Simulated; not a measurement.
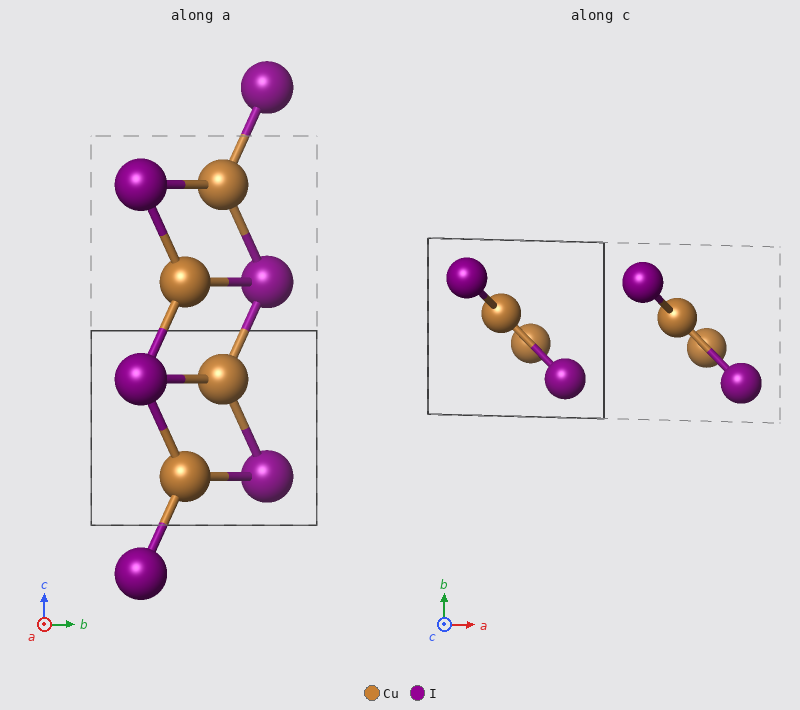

Crystal structure, ball-and-stick style, seen along the a axis and along the c axis. Shown are 2×1×2 repeats of the simulation cell, one of them outlined in solid lines. A few atoms beyond the faces are included.

The run was set up as follows:
```yaml
crystal:
  lattice:
    - [3.489030259, -3.5780618125, 0.0]
    - [3.489030259, 3.5780618125, 0.0]
    - [0.0, 0.0, 4.3038571491]
  atoms:
    - { symbol: Cu, position: [0.4163836768, 0.5836163232, 0.75] }
    - { symbol: Cu, position: [0.5836163232, 0.4163836768, 0.25] }
    - { symbol: I, position: [0.7794249981, 0.2205750019, 0.75] }
    - { symbol: I, position: [0.2205750019, 0.7794249981, 0.25] }
kpoints:
  mp_grid: { grid: [4, 4, 4] }
  band_path:
    path:
      - [0.0, 0.0, 0.0]
      - [-0.5, 0.5, 0.0]
      - [-0.487713476, 0.512286524, 0.0]
      - [0.487713476, 0.487713476, 0.0]
      - [0.0, 0.0, 0.5]
      - [0.487713476, 0.487713476, 0.5]
      - [-0.487713476, 0.512286524, 0.5]
      - [-0.5, 0.5, 0.5]
      - [0.0, 0.5, 0.0]
    npoints: 1
hamiltonian:
  xc: hse06
scf:
  occupations: { method: fixed }
  n_extra_bands: 5
output:
  forces: true
  stress: true
  eigenvalues: true
```
Run as:
```sh
dft run input.yaml --threads 4 --pin off --max-ram 3686MiB --backend cpu --events-out ev --progress --plain --runs-dir out
```

The numbers come from an electronic-structure code, DFT, HSE06, plane waves, PAW, using an energy cutoff of 420 eV, the zone sampled with 4×4×4 points, no spin polarisation.

**Metal or not?**

A semiconductor at this level, with a gap of 2.19 eV, direct.

**Give the pressure and its sign.**

The computed pressure is 2.6 GPa (compressed: it would expand). The stress isn't hydrostatic: its largest component is 3.8 GPa in size.

It goes back to a structure listed in the Materials Project. The cell was then strained or its atoms displaced on purpose. It was run through an electronic-structure code as a DFT input.

The HSE06 single point behind this (4 atoms in its input) needed 2.8 min of wall time on 4 threads of Arm Neoverse N1, with a peak memory of 2.3 GiB. The host was shared with other jobs. The program was a development build.
